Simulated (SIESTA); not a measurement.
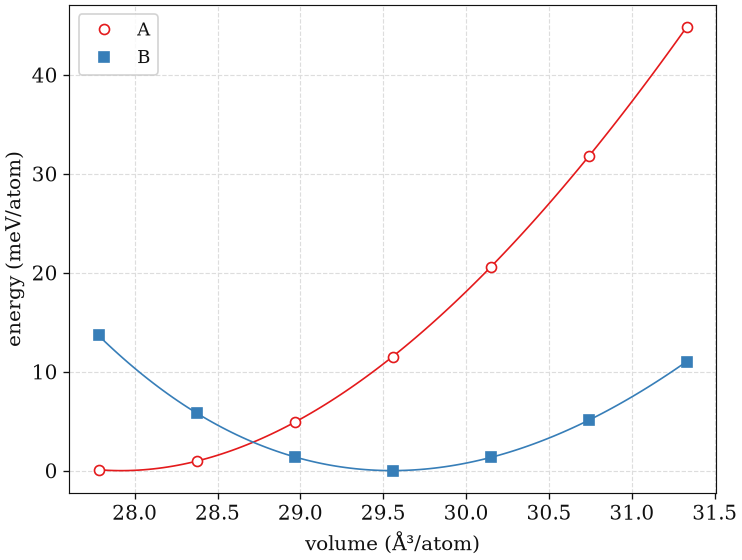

The figure compares two calculations of the energy against volume, each curve from its own zero. The first is for CrBr₂, space group C2/m (No. 12).

The cell holds 3 atoms.

Method: DFT in numerical atomic orbitals with pseudopotentials, collinear spins; energies at scaled volumes of the given cell, shape and fractions fixed, counted from the fit's minimum, third-order Birch-Murnaghan fit (SIESTA 5.4.2). Level: PBEsol, collinear spin.

k mesh 6×6×3; occupations Fermi–Dirac; smearing width 0.05 eV; potentials PseudoDojo 0.4 standard, converted to PSML, two zetas on semicore shells; program settings basis DZP, mesh cutoff 800 Ry.

In the second, the level changes from PBEsol to PBE. The second calculation uses k mesh 8×8×4.

Question: Which of A and B is the second calculation, and what did the change do?

Answer: B. The equilibrium volume rises from 27.92 to 29.55 Å³/atom (+5.8 %) and the bulk modulus falls from 42.8 to 36.8 GPa (−14 %).

For both, limits of the calculation: mulliken charges of long orbitals; the atomic fractions, and in a volume scan the shape, are frozen while scaling, which makes layered, chain and framework solids too stiff.

V0 and the bulk modulus come from third-order Birch–Murnaghan fits.

Wall-clock times with 3 atoms in the input: PBEsol single point (7 runs), 73 to 96 s each; PBE single point (7 runs), 72 to 96 s each; PBEsol equation of state, 9.7 min; PBE equation of state, 9.8 min. They ran on one thread of Arm Neoverse V2. This isn't a like-for-like benchmark. The hosts were shared with other jobs, which can slow a run.
